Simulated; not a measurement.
# What a change does: single-point calculation on SnO$_{2}$

System: SnO$_{2}$ (6 atoms in the cell).
Method of the first run: DFT LDA, scalar-relativistic, plane waves, PAW, no spin polarisation.

The structure derives from a Materials Project entry. Text and figures count atoms from 1; the logs count them from 0 in places.

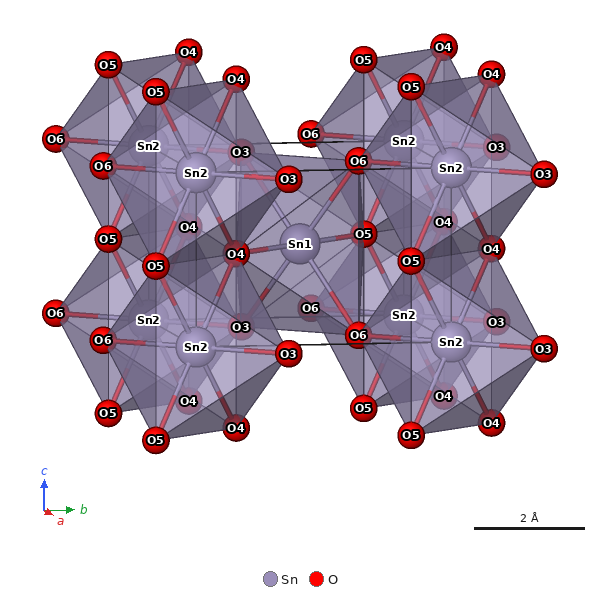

**Figure 1.** The structure (polyhedral view of the cell of the calculation, seen slightly off an axis; polyhedra are completed across the faces of the cell; atoms are numbered from 1 in the order of the input). An atom can appear more than once, as a periodic image.

### Input, the first run
```yaml
crystal:
  lattice:
    - [4.7212714454, 0.0, 0.0]
    - [0.0, 4.7242465024, 0.0]
    - [0.0, 0.0, 3.1900193932]
  atoms:
    - { symbol: Sn, position: [0.5, 0.5, 0.5] }
    - { symbol: Sn, position: [0.0, 0.0, 0.0] }
    - { symbol: O, position: [0.305566957, 0.30657213, 0.0] }
    - { symbol: O, position: [0.805566957, 0.19342787, 0.5] }
    - { symbol: O, position: [0.194433043, 0.80657213, 0.5] }
    - { symbol: O, position: [0.694433043, 0.69342787, 0.0] }
basis:
  ecutwfc: 420
kpoints:
  mp_grid: { grid: [6, 6, 8] }
hamiltonian:
  xc: lda
scf:
  occupations: { method: gaussian, width: 0.05 }
output:
  forces: true
  stress: true
  eigenvalues: true
```

Command:
```bash
dft run input.yaml --threads 2 --pin off --max-ram 5120MiB --backend cpu --events-out ev --progress --plain --runs-dir out
```

Hardware: 2 threads of Arm Neoverse V2, 24 GiB of memory available, shared host.

### Output, shortened to warnings, some set-up lines, iterations and results (the first run)
```
Basis set: ecut = 420 eV, 1411 PW (Γ)
Symmetry: 8 space group operations
k-points: 80 of 288
Initial density: superposition of atomic densities (neutral atoms: chi_scale 0, normalization atom), corrected by the library's trained network
[...]
SCF iter   1: F=—  HF=-13980.426842 eV  |F-HF|=—  |Δ(HF+E_count)|=         —  Δρ=1.89e-2  dr2=2.10e-1  ethr=1.77e-3  ⟨swp⟩=6.0  Hψ=11194  notcnv=0  defer=7
SCF iter   2: F=—  HF=-13980.365668 eV  |F-HF|=—  |Δ(HF+E_count)|=   6.12e-2  Δρ=4.93e-3  dr2=6.87e-3  ethr=4.05e-4  ⟨swp⟩=2.3  Hψ=4445  notcnv=0  defer=147
SCF iter   3: F=—  HF=-13980.363303 eV  |F-HF|=—  |Δ(HF+E_count)|=   2.36e-3  Δρ=2.12e-3  dr2=1.69e-3  ethr=1.32e-5  ⟨swp⟩=2.6  Hψ=4326  notcnv=0  defer=67
SCF iter   4: F=—  HF=-13980.362756 eV  |F-HF|=—  |Δ(HF+E_count)|=   5.47e-4  Δρ=3.69e-4  dr2=7.05e-5  ethr=3.26e-6  ⟨swp⟩=2.0  Hψ=4319  notcnv=0  defer=67
SCF iter   5: F=—  HF=-13980.362751 eV  |F-HF|=—  |Δ(HF+E_count)|=   5.11e-6  Δρ=7.73e-5  dr2=3.02e-6  ethr=1.36e-7  ⟨swp⟩=1.6  Hψ=2890  notcnv=0  defer=67
SCF iter   6: F=-13980.362751 eV  HF=-13980.362752 eV  |F-HF|=4.45e-8  |Δ(HF+E_count)|=   7.89e-7  Δρ=1.20e-5  dr2=9.23e-8  ethr=1.92e-10  ⟨swp⟩=8.3  Hψ=12701  notcnv=0
SCF 1 converged in 6 iterations: F = -13980.362751 eV  dr2 = 9.23e-8
SCF converged after 6 iterations
Free energy (F): -13980.362751 eV
Harris-Foulkes:  -13980.362752 eV  (|F-HF|=4.45e-8)
Internal energy: -13980.362751 eV  (E = F + TS)
E sigma→0 (E₀):  -13980.362751 eV
Fermi energy:    9.825492 eV
--- Per-component energies (eV) ---
  E_band       = -127.204599
  E_kinetic    = 1081.629738
  E_local      = -2850.827998  (includes V_loc(G=0)·N_el)
  E_nonlocal   = 151.066263
  E_hartree    = 1475.143302
  E_xc         = -1042.092072
  E_vxc        = -564.546801  (∫ρ·V_xc dr)
  E_paw        = -8602.796326  (= ΣΔE_a)
  E_vpaw       = -894.841734  (= ΣTr[D̂ρ^β])
  E_aug_tail   = 0.010192  (compensation charges beyond the density's cutoff)
  E_ewald      = -4193.733334
  E_core_change = 1.237482  (= ΣΔE_core)
  E_smearing   = -0.000000  (= −TS)
  E_closure    = -0.000000  (closes the sum)
  Σ components = -13980.362751   (vs F -13980.362751, Δ=0.00e0)
--- Forces (eV/Å), atoms counted from 1 ---
  atom   1  Sn     0.00000000     0.00000000     0.00000000
  atom   2  Sn     0.00000000     0.00000000     0.00000000
  atom   3  O      0.00048130    -0.00192006     0.00000000
  atom   4  O      0.00048130     0.00192006     0.00000000
  atom   5  O     -0.00048130    -0.00192006    -0.00000000
  atom   6  O     -0.00048130     0.00192006     0.00000000
  max |Σ_I F_I| component: 3.47e-18 eV/Å
--- Stress (GPa, compression-positive) ---
       -0.018982      -0.000000       0.000000
       -0.000000      -0.029814       0.000000
        0.000000       0.000000       0.033337
  P = ⅓ Tr σ = -0.0052 GPa (-0.052 kbar)
```

The input of the second run differs as follows (lines with − go, lines with + come):
```diff
+  convergence: { dr2_threshold: 1.0e-20 }
+  max_iter: 80
```

Predict how the results change.

Both reach the same energy, so the change doesn't alter the result. The SCF takes 15 iterations against 6. On the same kind of shared host the second run took about 1.6 times as long.

### Output, shortened to warnings, some set-up lines, iterations and results (the second run)
```
Basis set: ecut = 420 eV, 1411 PW (Γ)
Symmetry: 8 space group operations
k-points: 80 of 288
Initial density: superposition of atomic densities (neutral atoms: chi_scale 0, normalization atom), corrected by the library's trained network
[...]
SCF iter   1: F=—  HF=-13980.426842 eV  |F-HF|=—  |Δ(HF+E_count)|=         —  Δρ=1.89e-2  dr2=2.10e-1  ethr=1.77e-3  ⟨swp⟩=6.0  Hψ=11194  notcnv=0  defer=7
SCF iter   2: F=—  HF=-13980.365668 eV  |F-HF|=—  |Δ(HF+E_count)|=   6.12e-2  Δρ=4.93e-3  dr2=6.87e-3  ethr=4.05e-4  ⟨swp⟩=2.3  Hψ=4445  notcnv=0  defer=147
SCF iter   3: F=—  HF=-13980.363303 eV  |F-HF|=—  |Δ(HF+E_count)|=   2.36e-3  Δρ=2.12e-3  dr2=1.69e-3  ethr=1.32e-5  ⟨swp⟩=2.6  Hψ=4326  notcnv=0  defer=67
SCF iter   4: F=—  HF=-13980.362756 eV  |F-HF|=—  |Δ(HF+E_count)|=   5.47e-4  Δρ=3.69e-4  dr2=7.05e-5  ethr=3.26e-6  ⟨swp⟩=2.0  Hψ=4319  notcnv=0  defer=67
SCF iter   5: F=—  HF=-13980.362751 eV  |F-HF|=—  |Δ(HF+E_count)|=   5.01e-6  Δρ=7.73e-5  dr2=3.02e-6  ethr=1.36e-7  ⟨swp⟩=1.6  Hψ=2890  notcnv=0  defer=67
[... 6 lines ...]
SCF iter  12: F=—  HF=-13980.362752 eV  |F-HF|=—  |Δ(HF+E_count)|=  1.82e-12  Δρ=1.79e-10  dr2=1.45e-17  ethr=9.19e-19 (applied; sched 1.00e-12)  ⟨swp⟩=2.0  Hψ=3620  notcnv=0 …
SCF iter  13: F=—  HF=-13980.362752 eV  |F-HF|=—  |Δ(HF+E_count)|=  5.46e-12  Δρ=3.48e-11  dr2=6.81e-19  ethr=9.19e-19 (applied; sched 1.00e-12)  ⟨swp⟩=1.0  Hψ=2413  notcnv=0 …
SCF iter  14: F=—  HF=-13980.362752 eV  |F-HF|=—  |Δ(HF+E_count)|=  3.64e-12  Δρ=6.96e-12  dr2=2.39e-20  ethr=9.19e-19 (applied; sched 1.00e-12)  ⟨swp⟩=1.0  Hψ=2413  notcnv=0 …
SCF iter  15: F=-13980.362752 eV  HF=-13980.362752 eV  |F-HF|=0.00e0  |Δ(HF+E_count)|=    0.00e0  Δρ=2.55e-12  dr2=3.27e-21  ethr=1.00e-12  ⟨swp⟩=5.1  Hψ=4158  notcnv=0
SCF 1 converged in 15 iterations: F = -13980.362752 eV  dr2 = 3.27e-21
SCF converged after 15 iterations
Free energy (F): -13980.362752 eV
Harris-Foulkes:  -13980.362752 eV  (|F-HF|=0.00e0)
Internal energy: -13980.362752 eV  (E = F + TS)
E sigma→0 (E₀):  -13980.362752 eV
Fermi energy:    9.825364 eV
--- Per-component energies (eV) ---
  E_band       = -127.215182
  E_kinetic    = 1081.631434
  E_local      = -2850.837425  (includes V_loc(G=0)·N_el)
  E_nonlocal   = 151.068551
  E_hartree    = 1475.150363
  E_xc         = -1042.092052
  E_vxc        = -564.546765  (∫ρ·V_xc dr)
  E_paw        = -8602.797962  (= ΣΔE_a)
  E_vpaw       = -894.841894  (= ΣTr[D̂ρ^β])
  E_aug_tail   = 0.010192  (compensation charges beyond the density's cutoff)
  E_ewald      = -4193.733334
  E_core_change = 1.237482  (= ΣΔE_core)
  E_smearing   = -0.000000  (= −TS)
  E_closure    = -0.000000  (closes the sum)
  Σ components = -13980.362752   (vs F -13980.362752, Δ=0.00e0)
--- Forces (eV/Å), atoms counted from 1 ---
  atom   1  Sn     0.00000000    -0.00000000     0.00000000
  atom   2  Sn     0.00000000    -0.00000000     0.00000000
  atom   3  O      0.00052165    -0.00188052     0.00000000
  atom   4  O      0.00052165     0.00188052     0.00000000
  atom   5  O     -0.00052165    -0.00188052    -0.00000000
  atom   6  O     -0.00052165     0.00188052     0.00000000
  max |Σ_I F_I| component: 3.47e-18 eV/Å
--- Stress (GPa, compression-positive) ---
       -0.019909      -0.000000       0.000000
       -0.000000      -0.030742       0.000000
        0.000000       0.000000       0.031984
  P = ⅓ Tr σ = -0.0062 GPa (-0.062 kbar)
```

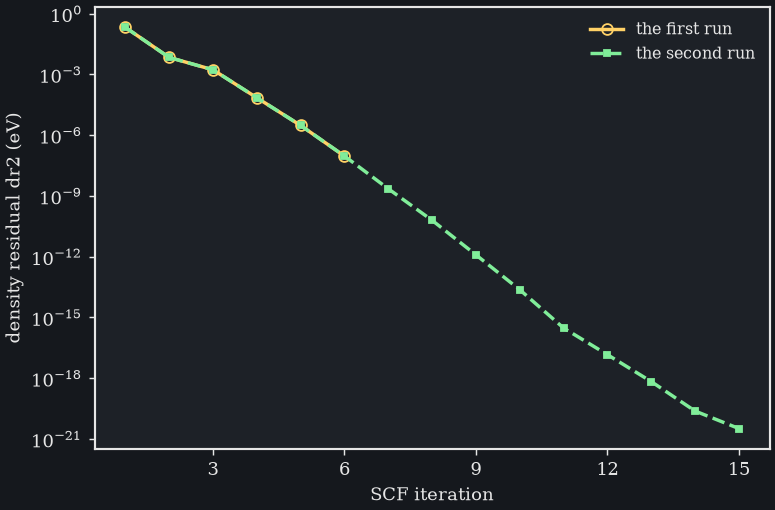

**Figure 2.** Convergence of the two runs: density residual dr2 against the SCF iteration. The first run takes 6 iterations in all, and the second run takes 15.

### The two runs side by side

| quantity | the first run | the second run |
| --- | --- | --- |
| outcome | converged | converged |
| free energy per atom (eV) | −2330.0605 | −2330.0605 |
| gap on the mesh (eV) | 1.16 | 1.16 |
| pressure (GPa) | −0.01 | −0.01 |
| largest force (eV/Å) | 0.002 | 0.002 |
| SCF iterations | 6 | 15 |
| irreducible k-points | 80 | 80 |
| plane waves at Γ | 1411 | 1411 |
| wall time (shared host) | 4.1 s | 6.4 s |

For the second run: A setting was made wrong on purpose: an extremely tight threshold (`scf.convergence.dr2_threshold`). The threshold was met all the same, at the cost of more iterations.
